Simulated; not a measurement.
# Run report: AgBiS$_{2}$, band-structure calculation

- system: AgBiS$_{2}$ (4 atoms in the cell)
- method: DFT, r2SCAN, plane waves, PAW, no spin polarisation

The structure derives from a Materials Project entry. The geometry comes from this level: r2SCAN. Figures and captions count atoms from 1; the log counts them from 0 in places.

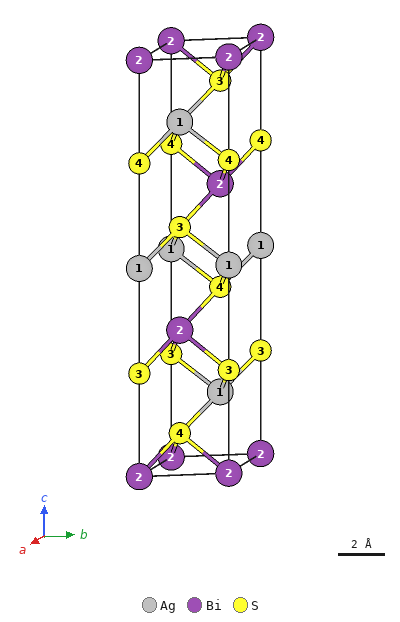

The structure as given in the input (ball-and-stick view of the cell 3 times as large as that of the calculation, set on its symmetry axes, seen slightly off an axis; atoms are numbered from 1 in the order of the input). Near neighbours in the crystal (not all of them lie inside the picture): Ag has 6 S at 2.79 Å; Bi has 6 S at 2.84 Å; S has 3 Ag at 2.79 Å and 3 Bi at 2.84 Å.

## The input
```yaml
crystal:
  lattice:
    - [2.0143743858, 1.1629995939, 6.3356719187]
    - [-2.0143743858, 1.1629995939, 6.3356719187]
    - [0.0, -2.3259991878, 6.3356719187]
  atoms:
    - { symbol: Ag, position: [0.5, 0.5, 0.5] }
    - { symbol: Bi, position: [0.0, 0.0, 0.0] }
    - { symbol: S, position: [0.2475697139, 0.2475697139, 0.2475697139] }
    - { symbol: S, position: [0.7524302861, 0.7524302861, 0.7524302861] }
kpoints:
  mp_grid: { grid: [8, 8, 8] }
  band_path:
    path:
      - [0.0, 0.0, 0.0]
      - [0.5, 0.5, 0.5]
      - [0.8108695704, 0.1891304296, 0.5]
      - [0.5, -0.1891304296, 0.1891304296]
      - [0.5, 0.0, 0.0]
      - [0.3445652148, -0.3445652148, 0.0]
      - [0.6554347852, 0.0, 0.3445652148]
      - [0.5, 0.0, 0.5]
      - [0.0, 0.223958, -0.223958]
      - [0.531086957, 0.468913043, 0.5]
    npoints: 1
hamiltonian:
  xc: r2scan
scf:
  occupations: { method: fixed }
  n_extra_bands: 5
output:
  forces: true
  stress: true
  eigenvalues: true
  write_density: true
  write_potential: true
  elf: true
  volumetric_format: npy
```

Machine: 2 threads of Arm Neoverse V2, 256 GiB of memory available, shared host.

Command:
```bash
dft run input.yaml --threads 2 --pin off --max-ram 2211MiB --backend cpu --events-out ev --progress --plain --runs-dir out
```

## Log
```
basis.fft_grid_basis auto: the FFT boxes are laid along the combinations [[1, -1, 0], [0, 1, 0], [0, -1, 1]] of the cell's own vectors, 4.029, 6.749 and 4.029 Å long. The dense box has 30×50×30 points. Along the cell's own vectors, as sized, it would have 50×50×50, 2.78 times as many. Of the 12 symmetry operations that the crystal satisfies within crystal.symmetry.tolerance (time reversal apart; of a slab, those that keep its plane) the dense box along the cell's own vectors carries 12, and the one as laid loses 8 of those. basis.fft_grid_basis: typed keeps the cell's own vectors: state it where this run's energies or levels are differenced outside the engine with another run's, or held beside a run that keeps those vectors. Those combinations have planes normal to reciprocal vector 3, as the cell's own vectors have. Each planar average written beside output.write_density, output.write_potential has a row for each plane of the box: 30. The volumetric files lie along those combinations, not along the cell's own vectors: a cube or XSF file states them, and fields.json those of NumPy files.
scf.n_extra_bands = 5 over 23 filled bands (N_el = 46.0): the run solves 28 bands
Engine: dft, aarch64-unknown-linux-gnu
Pseudopotentials: kind: paw
Pseudopotential: Ag, paw, valence charge 19, recommended cutoff 500 eV (meta_gga), Ag.paw
Pseudopotential: Bi, paw, valence charge 15, recommended cutoff 500 eV (meta_gga), Bi.paw
Pseudopotential: S, paw, valence charge 6, recommended cutoff 500 eV (meta_gga), S.paw
Functional definition: r2SCAN
  parameter k0 = 0.174
  parameter k1 = 0.065
  parameter a1 = 4.9479
  exchange = r2scan_x(k0 = k0, k1 = k1, a1 = a1)
  correlation = r2scan_c
Crystal: 4 atoms, lattice volume = 89.056 Å³
Basis set: ecut = 500 eV, 2303 PW (Γ), FFT grids on a1−a2, a2, −a2+a3, exchange–correlation on 120×200×120 points (64 copies of the dense FFT grid, shifted against one another)
Bands: 28, of which v1, the nominal top of the filled ones, is band 23 counted from 1 (22 counted from 0)
Symmetry: 12 space group operations
Space group: R-3m (ITA 166), of the structure as read, at distance tolerance 4.5e-5 Å
k-points: 65 of 512
Non-local potential: Ag, projectors of the file, l = 0: 3, l = 1: 2, l = 2: 2, l = 3: 1
Non-local potential: Bi, projectors of the file, l = 0: 2, l = 1: 2, l = 2: 2, l = 3: 2
Non-local potential: S, projectors of the file, l = 0: 2, l = 1: 2, l = 2: 2
PAW form: soft (Blöchl's): semilocal exchange-correlation on the pseudo side does not see the compensation charge
PAW frozen core: Ag, regenerated for the run's functional (the file was generated under x = pbe(κ = 0.804, μ = 0.2195149727645171), c = pbe(β = 0.06672455060314922))
PAW frozen core: Bi, regenerated for the run's functional (the file was generated under x = pbe(κ = 0.804, μ = 0.2195149727645171), c = pbe(β = 0.06672455060314922))
PAW frozen core: S, regenerated for the run's functional (the file was generated under x = pbe(κ = 0.804, μ = 0.2195149727645171), c = pbe(β = 0.06672455060314922))
PAW one-centre angular grid: Ag, 590 points (default); XC on 160 Gauss nodes
PAW one-centre angular grid: Bi, 590 points (default); XC on 160 Gauss nodes
PAW one-centre angular grid: S, 302 points (default); XC on 160 Gauss nodes
Initial density: superposition of atomic densities (neutral atoms: chi_scale 0, normalization atom), corrected by the library's trained network
Initial wavefunctions: pseudopotential atomic-orbital guess
Functional: x = r2scan, c = r2scan; τ floored in thin density (d = 2e-4 eV/Å³)
SCF iter   1: F=—  HF=-21827.865219 eV  |F-HF|=—  |Δ(HF+E_count)|=         —  Δρ=7.45e-3  dr2=5.72e-2  dr2_τ=1.00e-2  ethr=1.77e-3  ⟨swp⟩=5.1  Hψ=6438  notcnv=0  defer=178
preconditioner: auto → Resta (q_TF=auto, 2.444 Å⁻¹)  ε∞=4.0  [insulator: Δε(μ)=0.850 eV  Ē_g=14.032 eV  n_scr=22 (ndim 8)  ℏωp=24.3 eV  f_vac=0.001  ε∞_Penn≈4.0]
SCF iter   2: F=—  HF=-21827.873524 eV  |F-HF|=—  |Δ(HF+E_count)|=   8.31e-3  Δρ=3.55e-3  dr2=6.33e-3  dr2_τ=1.03e-3  ethr=1.24e-4  ⟨swp⟩=2.0  Hψ=3049  notcnv=0  defer=187
SCF iter   3: F=—  HF=-21827.874038 eV  |F-HF|=—  |Δ(HF+E_count)|=   5.14e-4  Δρ=1.49e-3  dr2=1.30e-3  dr2_τ=5.41e-5  ethr=1.38e-5  ⟨swp⟩=2.4  Hψ=2578  notcnv=0  defer=190
SCF iter   4: F=—  HF=-21827.874173 eV  |F-HF|=—  |Δ(HF+E_count)|=   1.36e-4  Δρ=2.31e-4  dr2=4.34e-5  dr2_τ=2.67e-6  ethr=2.83e-6  ⟨swp⟩=2.2  Hψ=2561  notcnv=0  defer=190
SCF iter   5: F=—  HF=-21827.874177 eV  |F-HF|=—  |Δ(HF+E_count)|=   3.58e-6  Δρ=5.29e-5  dr2=2.04e-6  dr2_τ=9.52e-8  ethr=9.42e-8  ⟨swp⟩=2.0  Hψ=2479  notcnv=0  defer=101
SCF iter   6: F=-21827.874178 eV  HF=-21827.874178 eV  |F-HF|=1.06e-8  |Δ(HF+E_count)|=   7.69e-7  Δρ=9.05e-6  dr2=6.32e-8  dr2_τ=9.62e-9  ethr=2.17e-10  ⟨swp⟩=13.9  Hψ=17511  notcnv=0
SCF 1 converged in 6 iterations: F = -21827.874178 eV  dr2 = 6.32e-8
  greatest PAW one-centre occupation: 1.002 electrons in one spin orbital (limit 2), on the Ag atom at site 0 (counted from 0), in its partial waves of l = 1
NSCF: frozen V_eff on 10 k-points
SCF converged after 6 iterations
Free energy (F): -21827.874178 eV
Harris-Foulkes:  -21827.874178 eV  (|F-HF|=1.06e-8)
Internal energy: -21827.874178 eV  (E = F + TS)
E sigma→0 (E₀):  -21827.874178 eV
Fermi energy:    9.788684 eV
--- Per-component energies (eV) ---
  E_band       = -456.289614
  E_kinetic    = 1040.393715
  E_local      = -4790.184818  (includes V_loc(G=0)·N_el)
  E_nonlocal   = 705.219138
  E_hartree    = 1946.614611
  E_xc         = -502.101169
  E_vxc        = -606.698066  (∫ρ·V_xc dr)
  E_paw        = -15831.855072  (= ΣΔE_a)
  E_vpaw       = -736.354873  (= ΣTr[D̂ρ^β])
  E_aug_tail   = -0.000198  (compensation charges beyond the density's cutoff)
  E_vtau       = 38.110864  (kinetic-family band-sum trace: ∫τ·v_τ [+ j·A + Jᵃ·Aᵃ] dr)
  E_ewald      = -4396.107086
  E_core_change = 0.146703  (= ΣΔE_core)
  E_smearing   = -0.000000  (= −TS)
  E_closure    = 0.000000  (closes the sum)
  Σ components = -21827.874178   (vs F -21827.874178, Δ=0.00e0)
--- Forces (eV/Å), atoms counted from 1 ---
  atom   1  Ag     0.00000000     0.00000000    -0.00000000
  atom   2  Bi     0.00000000     0.00000000     0.00000000
  atom   3  S     -0.00000000     0.00000000    -0.00304524
  atom   4  S      0.00000000     0.00000000     0.00304524
  max |Σ_I F_I| component: 1.85e-17 eV/Å
--- Stress (GPa, compression-positive) ---
       -0.057737       0.000000       0.000000
        0.000000      -0.057737       0.000000
        0.000000       0.000000      -0.012927
  P = ⅓ Tr σ = -0.0428 GPa (-0.428 kbar)
--- Band table (eV; the first three rows and the last of 65) ---
  k-point 0: bands = ["-83.4263", "-46.1011", "-46.0829", "-46.0829", "-14.2976", "-14.2976", "-14.2973", "-14.2772", "-14.2772", "-5.2630", "-3.2706", "0.2043", "5.4893", "5.4893", "5.9719", "6.4328", "6.4328", "7.4270", "7.4270", "7.4792", "7.7671", "8.9657", "8.9657", "10.7619", "11.8786", "11.8786", "14.3686", "17.5581"]
  k-point 1: bands = ["-83.4263", "-46.1011", "-46.0831", "-46.0830", "-14.3005", "-14.2936", "-14.2923", "-14.2808", "-14.2779", "-5.1076", "-3.2198", "0.1456", "5.2516", "5.4778", "5.7124", "6.3247", "6.3542", "6.7469", "7.4645", "7.7848", "7.9356", "8.6855", "8.7948", "11.1595", "11.9240", "12.2816", "15.2783", "16.4479"]
  k-point 2: bands = ["-83.4263", "-46.1010", "-46.0837", "-46.0831", "-14.3090", "-14.2897", "-14.2826", "-14.2826", "-14.2763", "-4.6614", "-3.1011", "-0.1567", "4.9124", "5.2331", "5.3750", "5.9912", "6.3238", "6.5819", "6.7751", "7.4938", "7.9712", "8.1653", "9.3229", "11.4253", "12.7460", "13.0009", "14.9662", "15.6050"]
  k-point 64: bands = ["-83.4263", "-46.1011", "-46.0829", "-46.0829", "-14.2976", "-14.2976", "-14.2972", "-14.2772", "-14.2772", "-5.0732", "-3.7152", "0.7700", "5.2271", "5.4417", "5.4417", "6.4203", "6.4203", "7.0721", "7.8783", "7.8783", "8.3353", "8.3353", "8.9409", "10.5949", "12.5357", "12.5357", "15.0993", "15.8918"]
```

## File rho_z.tsv
```
# z_ang	rho[e/angstrom^3]
# format = dft-planar-average/11
# lattice	2.014374386	1.162999594	6.335671919
# lattice	-2.014374386	1.162999594	6.335671919
# lattice	0.000000000	-2.325999188	6.335671919
# sites	4
# site	47	0.000000000	0.000000000	9.503507878
# site	83	0.000000000	0.000000000	0.000000000
# site	16	0.000000000	0.000000000	4.705561453
# site	16	0.000000000	0.000000000	14.301454303
0.000000	5.861384e-1
0.224972	5.764224e-1
0.449943	5.483038e-1
0.674915	5.045142e-1
0.899887	4.492328e-1
1.124858	3.901820e-1
1.349830	3.393300e-1
1.574801	3.101138e-1
1.799773	3.133604e-1
2.024745	3.533670e-1
2.249716	4.293010e-1
2.474688	5.348641e-1
2.699660	6.545898e-1
2.924631	7.665112e-1
3.149603	8.467755e-1
3.374574	8.759755e-1
3.599546	8.467755e-1
3.824518	7.665112e-1
4.049489	6.545898e-1
4.274461	5.348641e-1
4.499433	4.293010e-1
4.724404	3.533670e-1
4.949376	3.133604e-1
5.174347	3.101138e-1
5.399319	3.393300e-1
5.624291	3.901820e-1
5.849262	4.492328e-1
6.074234	5.045142e-1
6.299206	5.483038e-1
6.524177	5.764224e-1
```

## File v_z.tsv
```
# z_ang	v_es[eV]	v_tot[eV]
# format = dft-planar-average/11
# xc	r2scan
# density_cutoff_ev	2000
# datasets	Ag=:simpson_from_first_knot:soft:shift=0	Bi=:simpson_from_first_knot:soft:shift=0	S=:simpson_from_first_knot:soft:shift=0
# lattice	2.014374386	1.162999594	6.335671919
# lattice	-2.014374386	1.162999594	6.335671919
# lattice	0.000000000	-2.325999188	6.335671919
# sites	4
# site	47	0.000000000	0.000000000	9.503507878
# site	83	0.000000000	0.000000000	0.000000000
# site	16	0.000000000	0.000000000	4.705561453
# site	16	0.000000000	0.000000000	14.301454303
0.000000	2.865111e0	-8.198453e0
0.224972	2.848665e0	-8.188012e0
0.449943	2.880967e0	-8.096207e0
0.674915	3.113429e0	-7.778530e0
0.899887	3.634656e0	-7.142369e0
1.124858	4.390828e0	-6.281513e0
1.349830	5.174788e0	-5.412701e0
1.574801	5.748953e0	-4.776402e0
1.799773	6.045220e0	-4.467874e0
2.024745	6.164350e0	-4.360607e0
2.249716	6.237515e0	-4.348446e0
2.474688	6.378036e0	-4.349112e0
2.699660	6.648738e0	-4.221107e0
2.924631	7.006966e0	-3.974322e0
3.149603	7.321791e0	-3.740947e0
3.374574	7.449970e0	-3.640799e0
3.599546	7.321791e0	-3.740947e0
3.824518	7.006966e0	-3.974322e0
4.049489	6.648738e0	-4.221107e0
4.274461	6.378036e0	-4.349112e0
4.499433	6.237515e0	-4.348446e0
4.724404	6.164350e0	-4.360607e0
4.949376	6.045220e0	-4.467874e0
5.174347	5.748953e0	-4.776402e0
5.399319	5.174788e0	-5.412701e0
5.624291	4.390828e0	-6.281513e0
5.849262	3.634656e0	-7.142369e0
6.074234	3.113429e0	-7.778530e0
6.299206	2.880967e0	-8.096207e0
6.524177	2.848665e0	-8.188012e0
```

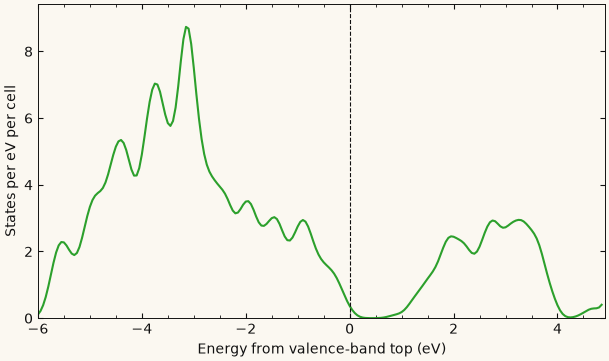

Density of states (the curve is built from the levels of the k mesh with Gaussians 0.3 eV wide, which also blur the band edges), with energies from the valence-band top. There is a gap of 0.81 eV on the k-point mesh. Small ripples come from the finite k-point mesh.

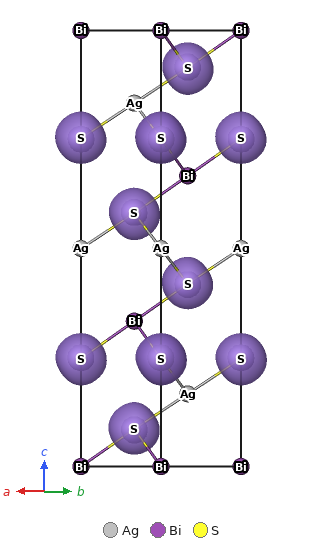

Isosurface of the electron localisation function at 0.75 (purple), seen along [110]. Core shells and regions of very low density are left out. Sticks mark near contacts. The outline is the cell set on symmetry axes. Profiles from the grid: Ag–S (2.79 Å): the ELF peaks at about 0.85 in the valence shell of S, 0.8 Å from its nucleus, and drops to about 0.10 between the two atoms. Bi–S (2.84 Å): the ELF peaks at about 0.85 in the valence shell of S, 0.8 Å from its nucleus, and drops to about 0.30 between the two atoms. In a PAW calculation such maps are meaningful between the atoms, not at the nuclei.

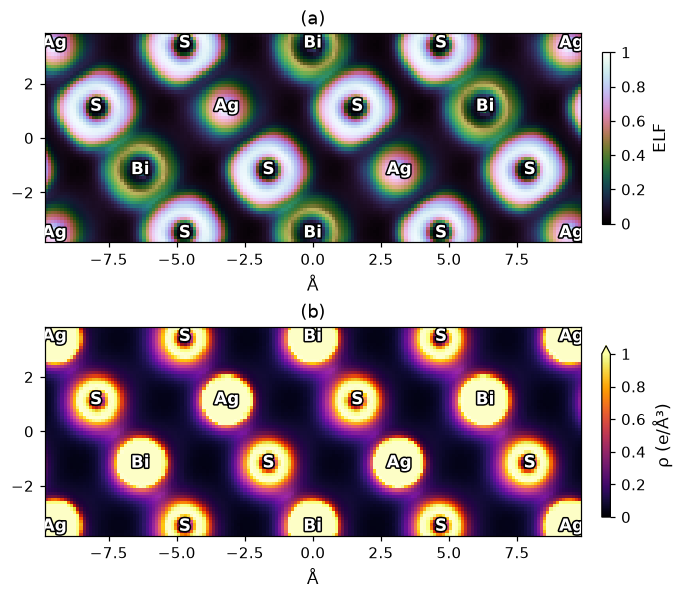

(a) electron localisation function; (b) valence pseudo-density on the (110) plane of the conventional cell. The plane passes through Ag, Bi and S nuclei. Ag–S (2.79 Å): ρ is about 0.24 e/Å³ halfway; the ELF peaks at about 0.85 in the valence shell of S, 0.8 Å from its nucleus, and drops to about 0.10 between the two atoms. Bi–S (2.84 Å): ρ is about 0.3 e/Å³ halfway; the ELF peaks at about 0.85 in the valence shell of S, 0.8 Å from its nucleus, and drops to about 0.30 between the two atoms. Away from the nuclei the density in this plane falls to 0.02 e/Å³ at its lowest. The strong features right at Ag and Bi lie inside the PAW spheres (semicore, d or f shells) and say nothing about bonding.

## Key numbers

```json
{"quantity": "outcome", "value": "converged"}
{"quantity": "space group (tolerance 0.01 Å)", "value": "R-3m (166)"}
{"quantity": "electrons treated", "value": "46"}
{"quantity": "free energy", "value": "−21827.8742 eV"}
{"quantity": "Fermi energy", "value": "9.789 eV"}
{"quantity": "gap on the k-point mesh", "value": "0.81 eV"}
{"quantity": "pressure", "value": "−0.04 GPa"}
{"quantity": "largest force (length of the vector)", "value": "0.003 eV/Å"}
{"quantity": "wall time", "value": "16 s (CPU time 32 s)"}
{"quantity": "peak memory", "value": "0.65 GiB"}
```

## Remarks

Spin–orbit coupling is left out, which matters for Bi.
